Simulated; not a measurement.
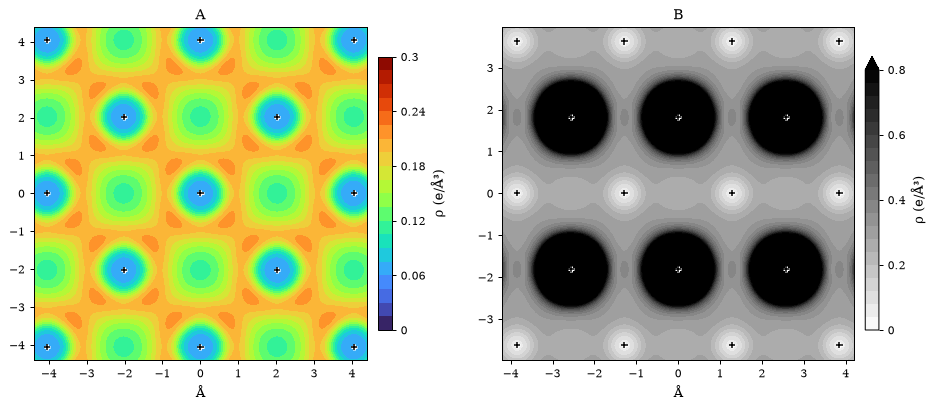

The valence electron density of 2 systems, each on a plane through atoms (crosses mark nuclei in the plane).

These are results of an electronic-structure code, DFT PBEsol, scalar-relativistic, plane waves, PAW, not measurements.

System 1: BeCo, the (110) plane of the conventional cell. Space group Pm-3m; spin-polarised.

```cif
data_structure
_symmetry_space_group_name_H-M 'P 1'
_symmetry_Int_Tables_number 1
_cell_length_a 2.5663
_cell_length_b 2.5663
_cell_length_c 2.5663
_cell_angle_alpha 90.000
_cell_angle_beta 90.000
_cell_angle_gamma 90.000
_cell_volume 16.90
loop_
_atom_site_label
_atom_site_type_symbol
_atom_site_fract_x
_atom_site_fract_y
_atom_site_fract_z
_atom_site_occupancy
Be1 Be 0.00000 0.00000 0.00000 1
Co1 Co 0.50000 0.50000 0.50000 1
```

System 2: Al, the (100) plane of the conventional cell. Space group Fm-3m; computed without spin polarisation.

Which map belongs to which system?

Panel A is system 2, Al: the plane holds Al. Al–Al (2.86 Å): ρ is about 0.2 e/Å³ halfway. Panel B is system 1, BeCo: the plane holds Be and Co. Be–Co (2.22 Å): ρ is about 0.39 e/Å³ halfway.

Wall time of the runs: PBEsol single point, 4.5 s on one thread of Arm Neoverse N1; PBEsol cell relaxation (2 atoms), 31 s on one thread of Arm Neoverse V1. Each time covers all that its run computed. The hosts were shared, so the times are rough. The program was a development build.
